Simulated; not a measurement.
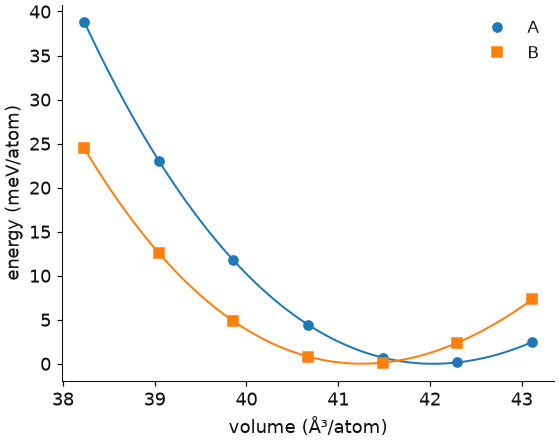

The figure compares two calculations of the energy against volume, each curve from its own zero. The first is for Pb, space group Fd-3m (No. 227).

The cell holds 2 atoms.

How it was computed, with an electronic-structure code: plane-wave DFT, no spin polarisation; energies at scaled volumes of the given cell, shape and fractions fixed, counted from the fit's minimum, third-order Birch-Murnaghan fit. Level: PBEsol.

```json
{"setting": "k mesh", "value": "7×7×7"}
{"setting": "occupations", "value": "Fermi–Dirac"}
{"setting": "smearing width", "value": "0.05 eV"}
{"setting": "potentials", "value": "built-in PAW"}
{"setting": "wave cutoff", "value": "420 eV"}
{"setting": "density cutoff", "value": "1680 eV"}
```

In the second, the level changes from PBEsol to r2SCAN. The second calculation uses wave cutoff 500.0 eV.

Which of A and B is the second calculation, and what did the change do?

Answer. A. The equilibrium volume rises from 41.26 to 42.04 Å³/atom (+1.9 %) and the bulk modulus hardly changes (30.5 and 30.1 GPa).

For both, limits of the calculation: spin-orbit coupling left out, heavy elements.

V0 and the bulk modulus come from third-order Birch–Murnaghan fits.

Wall time of the runs with 2 atoms in the input: PBEsol single point (7 runs), 8.9 to 13 s each; r2SCAN single point (7 runs), 17 to 28 s each; PBEsol equation of state, 73 s; r2SCAN equation of state, 2.4 min. They ran on 2 threads of Intel Xeon at 2.5 GHz (Skylake/Cascade Lake). Each time covers all that its run computed. The hosts were shared with other jobs. The program was a development build.
